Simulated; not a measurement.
## Mo: 5 runs along one coordinate

System: Mo (1 atom in the cell).
Method: DFT PBEsol, scalar-relativistic, plane waves, PAW, no spin polarisation.

The 5 runs differ only in the geometry, by a strain of the cell at fixed fractional positions. Against run 3, the strain is εxx = η and εyy = η. The structure derives from an entry of the Crystallography Open Database.

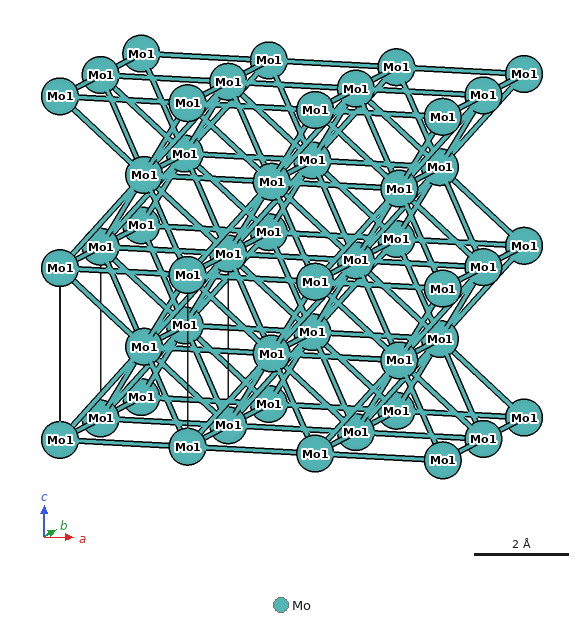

Figure 1. The structure of run 3 (ball-and-stick view of the cell 2 times as large as that of the calculation, set on its symmetry axes, repeated 3 × 2 × 2, seen slightly off an axis; atoms are numbered from 1 in the order of the input).

## Input of run 3
```yaml
crystal:
  lattice:
    - [0.0, 2.015, 1.8538]
    - [2.015, 0.0, 1.8538]
    - [2.015, 2.015, 0.0]
  atoms:
    - { symbol: Mo, position: [0.0, 0.0, 0.0] }
basis:
  ecutwfc: 420
kpoints:
  mp_grid: { grid: [20, 20, 20] }
hamiltonian:
  xc: pbesol
scf:
  occupations: { method: gaussian, width: 0.15 }
output:
  forces: true
  stress: true
  eigenvalues: true
```

Run 4 differs from it as follows:
```diff
-    - [0.0, 2.015, 1.8538]
-    - [2.015, 0.0, 1.8538]
-    - [2.015, 2.015, 0.0]
+    - [0.0, 2.0956, 1.8538]
+    - [2.0956, 0.0, 1.8538]
+    - [2.0956, 2.0956, 0.0]
```

## Results, with one run withheld

| run | strain parameter η (%) | free energy per atom, from the lowest run given (meV) | pressure (GPa) |
| --- | --- | --- | --- |
| 1 | −8.0000 | 591.63 | 75.05 |
| 2 | −4.0000 | 195.73 | 36.46 |
| 3 | 0.0000 | 0.00 | 8.82 |
| 4 | 4.0000 | ? | ? |
| 5 | 8.0000 | 52.40 | −25.64 |

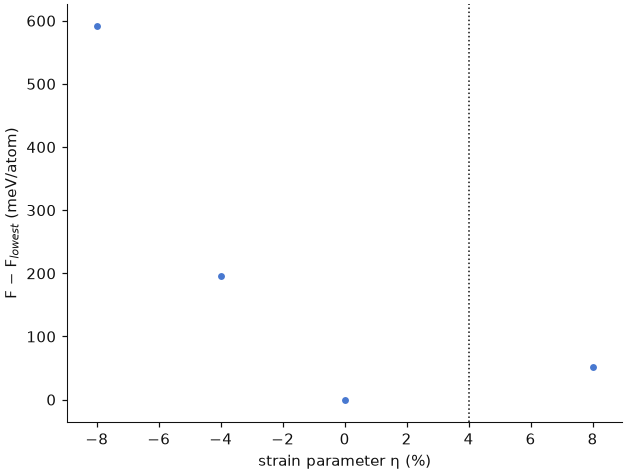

Figure 2. Free energy per atom of the runs given; the dotted line marks run 4.

Fit the runs given and predict run 4.

A quadratic polynomial in the coordinate, fitted to the 4 runs given, misses them by at most 11.39 meV per atom. With x = η + 1.0000, it reads F = 29.944 − 43.631 x + 5.1427 x² (meV per atom). At run 4 it gives −59.64 meV per atom, and the run itself gives −37.10. The fit has its minimum at η = 3.2420 %.

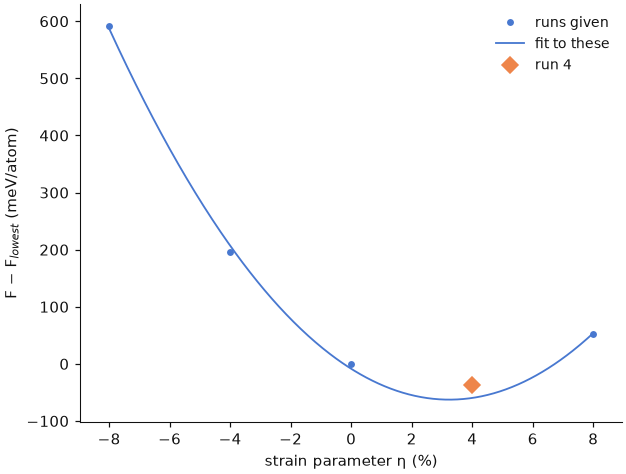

Figure 3. The fit and the withheld run.

## Output, shortened to warnings, some set-up lines, iterations and results (run 4)
```
Basis set: ecut = 420 eV, 307 PW (Γ), exchange–correlation on 40×40×40 points (8 copies of the dense FFT grid, shifted against one another)
Symmetry: 16 space group operations
k-points: 641 of 8000
Initial density: superposition of atomic densities (neutral atoms: chi_scale 0, normalization atom), corrected by the library's trained network
[...]
SCF iter   1: F=—  HF=-4897.116029 eV  |F-HF|=—  |Δ(HF+E_count)|=         —  Δρ=6.20e-3  dr2=3.76e-3  ethr=1.77e-3  ⟨swp⟩=4.9  Hψ=39589  notcnv=0
SCF iter   2: F=—  HF=-4897.114617 eV  |F-HF|=—  |Δ(HF+E_count)|=   1.41e-3  Δρ=1.86e-3  dr2=2.10e-4  ethr=2.69e-5  ⟨swp⟩=2.4  Hψ=15844  notcnv=0
SCF iter   3: F=—  HF=-4897.114600 eV  |F-HF|=—  |Δ(HF+E_count)|=   1.71e-5  Δρ=5.74e-4  dr2=1.26e-5  ethr=1.50e-6  ⟨swp⟩=2.1  Hψ=11528  notcnv=0
SCF iter   4: F=—  HF=-4897.114606 eV  |F-HF|=—  |Δ(HF+E_count)|=   5.32e-6  Δρ=1.72e-4  dr2=1.05e-6  ethr=9.02e-8  ⟨swp⟩=2.2  Hψ=8566  notcnv=0
SCF iter   5: F=-4897.114606 eV  HF=-4897.114606 eV  |F-HF|=5.69e-9  |Δ(HF+E_count)|=   8.22e-7  Δρ=1.14e-5  dr2=5.76e-9  ethr=7.51e-9  ⟨swp⟩=2.1  Hψ=11028  notcnv=0
SCF iter   6: F=-4897.114606 eV  HF=-4897.114606 eV  |F-HF|=4.37e-11  |Δ(HF+E_count)|=   5.88e-9  Δρ=1.37e-6  dr2=1.25e-10  ethr=4.11e-11  ⟨swp⟩=2.2  Hψ=22213  notcnv=0
SCF 1 converged in 6 iterations: F = -4897.114606 eV  dr2 = 1.25e-10
SCF converged after 6 iterations
Free energy (F): -4897.114606 eV
Harris-Foulkes:  -4897.114606 eV  (|F-HF|=4.37e-11)
Internal energy: -4897.100205 eV  (E = F + TS)
E sigma→0 (E₀):  -4897.107406 eV
Entropy (-TS):   -0.014401 eV (-14.401 meV/atom)
Fermi energy:    19.799453 eV
--- Per-component energies (eV) ---
  E_band       = -68.405862
  E_kinetic    = 439.479454
  E_local      = -816.092220  (includes V_loc(G=0)·N_el)
  E_nonlocal   = 144.643089
  E_hartree    = 268.093502
  E_xc         = -181.763417
  E_vxc        = -227.620923  (∫ρ·V_xc dr)
  E_paw        = -3143.708565  (= ΣΔE_a)
  E_vpaw       = -145.002549  (= ΣTr[D̂ρ^β])
  E_aug_tail   = 0.000037  (compensation charges beyond the density's cutoff)
  E_ewald      = -1607.961384
  E_core_change = 0.209299  (= ΣΔE_core)
  E_smearing   = -0.014401  (= −TS)
  E_closure    = -0.000000  (closes the sum)
  Σ components = -4897.114606   (vs F -4897.114606, Δ=0.00e0)
--- Forces (eV/Å), atoms counted from 1 ---
  atom   1  Mo     0.00000000     0.00000000     0.00000000
  max |Σ_I F_I| component: 6.16e-33 eV/Å
--- Stress (GPa, compression-positive) ---
       -3.795953       0.000000       0.000000
        0.000000      -3.795953      -0.000000
        0.000000       0.000000     -25.979537
  P = ⅓ Tr σ = -11.1905 GPa (-111.905 kbar)
```

Cost: 5 timed runs behind this (PBEsol single point) needed 1.7 to 5.2 s of wall time each (median 4.9 s), on one thread (processor not recorded). The program was a development build.
